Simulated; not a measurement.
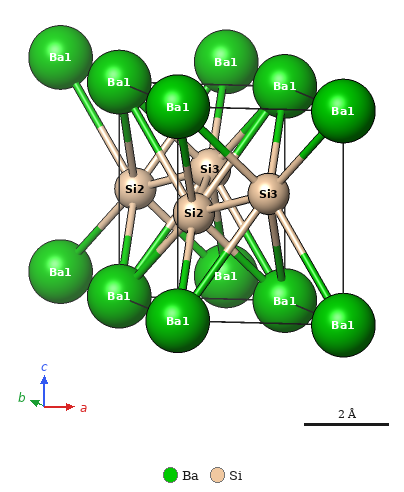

**Figure 1.** The structure (ball-and-stick view of the cell of the calculation, repeated 1 × 2 × 1, seen slightly off an axis; atoms are numbered from 1 in the order of the input). An atom can appear more than once, as a periodic image.

BaSi₂: band-structure calculation

BaSi₂ (3 atoms in the cell), computed with DFT, LDA, all-electron LAPW, scalar-relativistic, no spin polarisation.

The structure derives from an entry of the Crystallography Open Database. It belongs to a series of runs on one base structure; here: zz strain of -2 %. Figures and captions count atoms from 1; the log counts them from 0 in places.

**The program's output**
```
LAPW: plane waves up to 7.166 Å⁻¹, error target 1.0e-3 eV per atom; small_component_spin mean_spin; Si in spheres of 1.221 Å, 12 of its electrons in bands, Dirac shells []; Ba in spheres of 1.457 Å, 28 of its electrons in bands, Dirac shells [] (how accurate: hamiltonian.pseudopotentials.lapw.basis_error, Limitations)
Engine: dft, aarch64-unknown-linux-gnu
Pseudopotentials: kind: all_electron
Pseudopotential: Ba, LAPW, valence charge 28, lapw/all_electron/scalar/gaussian/Ba, Koelling and Harmon's equation, gaussian nucleus
Pseudopotential: Si, LAPW, valence charge 12, lapw/all_electron/scalar/gaussian/Si, Koelling and Harmon's equation, gaussian nucleus
Functional definition: SPW92
  exchange = slater_x
  correlation = pw_c
Crystal: 3 atoms, lattice volume = 74.088 Å³
Basis set: ecut = 195.65405289572644 eV, 449 PW (Γ), exchange–correlation at level 2
Bands: 32, of which v1, the nominal top of the filled ones, is band 26 counted from 1 (25 counted from 0)
Symmetry: 12 space group operations
Space group: P-3m1 (ITA 164), of the structure as read, at distance tolerance 4.2e-5 Å
k-points: 131 of 1152
Non-local potential: Ba, projectors of the file, none
Non-local potential: Si, projectors of the file, none
Initial density: superposition of atomic densities (chi_scale 0.1, normalization cell, long waves kept (reshape's long-wave potential 0.01 eV rms))
Initial wavefunctions: plane waves of lowest kinetic energy (no species holds an atomic orbital)
Functional: x = slater, c = lda
iter 1 solved again at ethr=9.56e-4 eV; its pass at ethr=1.00e-1 eV (dr2=4.97e-1 eV) is discarded
SCF iter   1: F=—  HF=-236934.389115 eV  |F-HF|=—  |Δ(HF+E_count)|=         —  Δρ=2.27e-2  dr2=4.98e-1  ethr=9.56e-4  ⟨swp⟩=2.1  Hψ=28255  notcnv=0
preconditioner: auto → Kerker (q_TF=auto, 2.572 Å⁻¹)  [metal: Δε(μ)=0.033 eV  Ē_g=10.639 eV  σ=0.080 eV  W_gap=0.10  n_scr=22 (ndim 8)  ℏωp=17.3 eV  f_vac=0.000  D(μ)=0.80/eV (n_scr^D=2)]
SCF iter   2: F=—  HF=-236934.297562 eV  |F-HF|=—  |Δ(HF+E_count)|=   9.16e-2  Δρ=1.51e-2  dr2=2.45e-1  ethr=9.56e-4  ⟨swp⟩=2.0  Hψ=12896  notcnv=0
iter 3 solved again at ethr=3.34e-5 eV; its pass at ethr=4.70e-4 eV (dr2=1.73e-2 eV) is discarded
SCF iter   3: F=—  HF=-236934.234793 eV  |F-HF|=—  |Δ(HF+E_count)|=   6.28e-2  Δρ=3.38e-3  dr2=1.72e-2  ethr=3.34e-5  ⟨swp⟩=2.0  Hψ=21813  notcnv=0
SCF iter   4: F=—  HF=-236934.231425 eV  |F-HF|=—  |Δ(HF+E_count)|=         —  Δρ=9.62e-4  dr2=9.16e-4  ethr=3.32e-5  ⟨swp⟩=2.8  Hψ=12765  notcnv=0
the basis was enlarged: its passes take 72.6 KiB over the memory plan, 1 of 1 planned eigensolver slots
SCF iter   5: F=—  HF=-236934.230604 eV  |F-HF|=—  |Δ(HF+E_count)|=   8.21e-4  Δρ=4.75e-4  dr2=1.84e-4  ethr=1.76e-6  ⟨swp⟩=2.2  Hψ=12525  notcnv=0
SCF iter   6: F=—  HF=-236934.230615 eV  |F-HF|=—  |Δ(HF+E_count)|=   1.08e-5  Δρ=1.79e-4  dr2=3.46e-5  ethr=3.54e-7  ⟨swp⟩=2.0  Hψ=12501  notcnv=0
SCF iter   7: F=—  HF=-236934.230617 eV  |F-HF|=—  |Δ(HF+E_count)|=   2.39e-6  Δρ=4.05e-5  dr2=2.73e-6  ethr=6.65e-8  ⟨swp⟩=2.6  Hψ=12600  notcnv=0
SCF iter   8: F=—  HF=-236934.230616 eV  |F-HF|=—  |Δ(HF+E_count)|=   1.36e-6  Δρ=1.62e-5  dr2=5.66e-7  ethr=5.24e-9  ⟨swp⟩=2.9  Hψ=12720  notcnv=0
SCF iter   9: F=-236934.230616 eV  HF=-236934.230616 eV  |F-HF|=5.24e-8  |Δ(HF+E_count)|=   9.52e-8  Δρ=6.01e-6  dr2=7.17e-8  ethr=1.09e-9  ⟨swp⟩=2.4  Hψ=12566  notcnv=0
SCF 1 converged in 9 iterations: F = -236934.230616 eV  dr2 = 7.17e-8
```

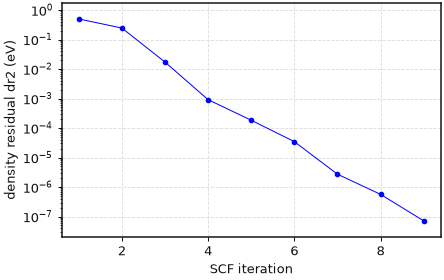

**Figure 2.** Convergence of the self-consistent field: density residual dr2 against the SCF iteration. The residual falls at every step.

```
NSCF: frozen V_eff on 41 k-points
SCF converged after 9 iterations
Free energy (F): -236934.230616 eV
Harris-Foulkes:  -236934.230616 eV  (|F-HF|=5.24e-8)
Internal energy: -236934.211670 eV  (E = F + TS)
E sigma→0 (E₀):  -236934.221143 eV
Entropy (-TS):   -0.018946 eV (-6.315 meV/atom)
Fermi energy:    11.042306 eV
--- Per-component energies (eV) ---
  E_band       = -3568.027087
  E_kinetic    = 251393.895728
  E_xc         = -6303.289246
  E_electrostatic = -482024.818151  (all electrons and nuclei)
  E_smearing   = -0.018946  (= −TS)
  E_closure    = 0.000000  (closes the sum)
  E_atoms      = -236918.725800  (free atoms, spherical and without spin; not in F)
  Σ components = -236934.230616   (vs F -236934.230616, Δ=0.00e0)
  Basis errors (estimates in eV, not in F): energy 4.6e-4 per atom: plane waves 4.2e-4 (2.4e-4 summed), levels above the bands 2.3e-23, relativity 4.3e-9, radial functions 3.6e-5, core shells 2.4e-10; eigenvalues (radial functions only) 2.0e-5; not estimated: angular momenta, meshes, grids; target (lapw.basis_error) 1.0e-3; muffin-tin radii Si 1.221 Å, Ba 1.457 Å
--- Forces (eV/Å), atoms counted from 1 ---
  atom   1  Ba     0.00000000    -0.00000000     0.00000000
  atom   2  Si     0.00000000    -0.00000000     0.18705414
  atom   3  Si     0.00000000     0.00000000    -0.18705414
  max |Σ_I F_I| component: 2.31e-18 eV/Å
--- Stress (GPa, compression-positive) ---
       -1.960419       0.000000       0.000000
        0.000000      -1.960419       0.000000
        0.000000       0.000000      -1.232143
  P = ⅓ Tr σ = -1.7177 GPa (-17.177 kbar)
--- Band table (eV; the first three rows and the last of 131) ---
  k-point 0: bands = ["-225.6518", "-163.0360", "-163.0353", "-163.0353", "-122.2770", "-122.2734", "-79.1355", "-79.1355", "-79.1234", "-79.1234", "-79.0990", "-79.0987", "-72.1717", "-72.1714", "-72.1714", "-72.1656", "-72.1656", "-16.6505", "-2.1539", "-1.4411", "-1.4411", "0.1399", "8.2174", "9.2850", "9.2850", "9.8715", "11.3490", "13.0606", "13.0606", "14.5408", "14.5408", "14.6985"]
  k-point 1: bands = ["-225.6518", "-163.0360", "-163.0353", "-163.0353", "-122.2770", "-122.2734", "-79.1355", "-79.1355", "-79.1234", "-79.1234", "-79.0990", "-79.0987", "-72.1717", "-72.1715", "-72.1715", "-72.1656", "-72.1656", "-16.6499", "-2.2532", "-1.4398", "-1.4398", "0.3174", "7.8356", "9.3161", "9.3161", "10.2247", "11.3885", "12.7836", "12.7836", "14.3136", "14.3136", "14.6172"]
  k-point 2: bands = ["-225.6518", "-163.0360", "-163.0353", "-163.0353", "-122.2770", "-122.2734", "-79.1355", "-79.1355", "-79.1234", "-79.1234", "-79.0990", "-79.0987", "-72.1717", "-72.1715", "-72.1715", "-72.1656", "-72.1656", "-16.6483", "-2.4540", "-1.4365", "-1.4365", "0.7236", "7.1526", "9.3966", "9.3966", "10.8523", "11.5285", "12.3245", "12.3245", "13.8340", "13.8340", "14.1958"]
  k-point 130: bands = ["-225.6518", "-163.0360", "-163.0353", "-163.0353", "-122.2752", "-122.2752", "-79.1366", "-79.1298", "-79.1298", "-79.1223", "-79.0986", "-79.0986", "-72.1717", "-72.1715", "-72.1715", "-72.1656", "-72.1656", "-16.5320", "-2.1450", "-2.1450", "-1.9903", "2.9391", "2.9391", "7.1577", "9.7066", "9.7066", "12.9660", "14.2599", "14.2599", "15.1730", "15.1730", "15.9928"]
```

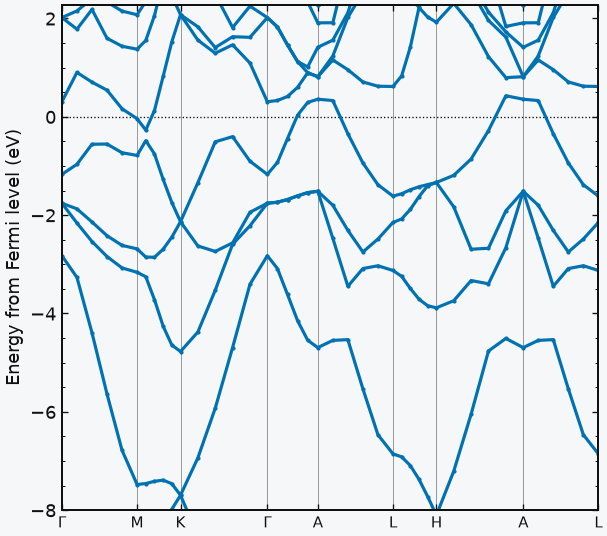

**Figure 3.** Band structure along Γ–M–K–Γ–A–L–H–A–L, with energies from the Fermi level. Bands cross the Fermi level: a metal at this level of theory.

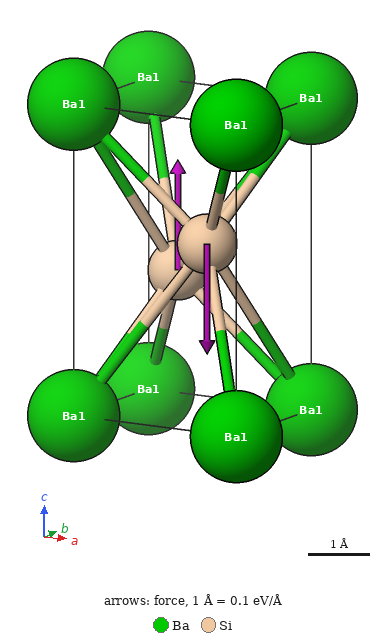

**Figure 4.** Forces on the atoms as pink arrows (ball-and-stick view of the cell of the calculation, seen slightly off an axis; atoms are numbered from 1 in the order of the input). The largest act on Si2, Si3 (0.19 eV/Å). The geometry is not a stationary point of this energy.

This output came from the following input.

**The input**
```yaml
crystal:
  lattice:
    - [4.0469979176, 0.0, 0.0]
    - [-2.0234989588, 3.5048030057, 0.0]
    - [0.0, 0.0, 5.2234]
  atoms:
    - { symbol: Ba, position: [0.0, 0.0, 0.0] }
    - { symbol: Si, position: [0.3333333333, 0.6666666667, 0.432] }
    - { symbol: Si, position: [0.6666666667, 0.3333333333, 0.568] }
kpoints:
  mp_grid: { grid: [12, 12, 8] }
  band_path:
    path:
      - [0.0, 0.0, 0.0]
      - [0.5, 0.0, 0.0]
      - [0.3333333333, 0.3333333333, 0.0]
      - [0.0, 0.0, 0.0]
      - [0.0, 0.0, 0.5]
      - [0.5, 0.0, 0.5]
      - [0.3333333333, 0.3333333333, 0.5]
      - [0.0, 0.0, 0.5]
      - [0.5, 0.0, 0.5]
    npoints: 5
scf:
  occupations: { method: fermi_dirac, width: 0.08 }
hamiltonian:
  xc: lda
  pseudopotentials: { kind: all_electron, lapw: { basis_error: 0.001 } }
output:
  forces: true
  stress: true
  eigenvalues: true
```

Launched with:
```bash
dft run input.yaml --threads 1 --pin off --max-ram 4096MiB --backend cpu --events-out ev --progress --plain --runs-dir out
```

**Results in brief**

| quantity | value |
| --- | --- |
| outcome | converged |
| space group (tolerance 0.01 Å) | P-3m1 (164) |
| electrons in bands | 52 |
| free energy | −236934.2306 eV |
| Fermi energy | 11.042 eV |
| pressure | −1.72 GPa |
| electronic character | metal |
| largest force (length of the vector) | 0.187 eV/Å |
| hardware | 1 thread of Arm Neoverse V1, 112 GiB of memory available, shared host |
| wall time | 50 s |
| peak memory | 0.55 GiB |
